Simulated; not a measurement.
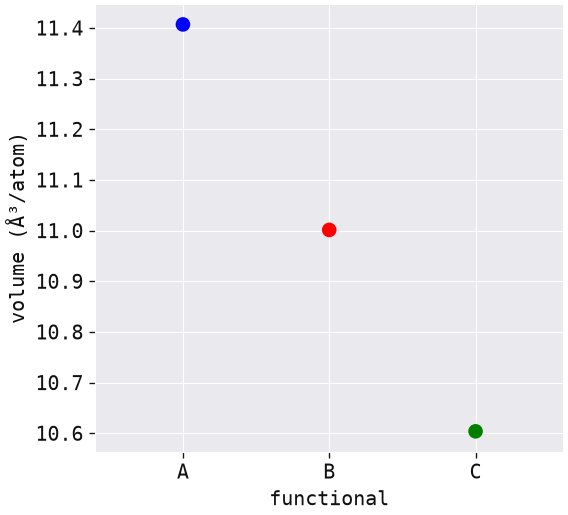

The picture above shows the volume by functional for AlNi₃, space group Fm-3m (No. 225). The labels are replaced by letters. In alphabetical order the cases are: LDA; PBE; PBE+D3(BJ).

The cell holds 4 atoms.

Computed with an electronic-structure code: volume and cell lengths of one structure relaxed by several density functionals; plane waves with PAW datasets, Γ-centred k mesh. All runs: no spin polarisation.

```tsv
setting	value
occupations	Gaussian
smearing width	0.1 eV
```

The space group named is that of the starting cell.

> Which letter stands for which functional?

A: PBE (11.4 Å³/atom); B: PBE+D3(BJ) (11.0 Å³/atom); C: LDA (10.6 Å³/atom).

Limits of the calculation: no spin polarisation, a magnetic state may lie lower.

Timing: 3 of the runs behind this (inputs of 4 atoms) took 22 to 81 s of wall time each, on one thread of Intel Xeon at 2.5 GHz (Skylake/Cascade Lake), where recorded. Some hosts were shared, and the program was a development build.
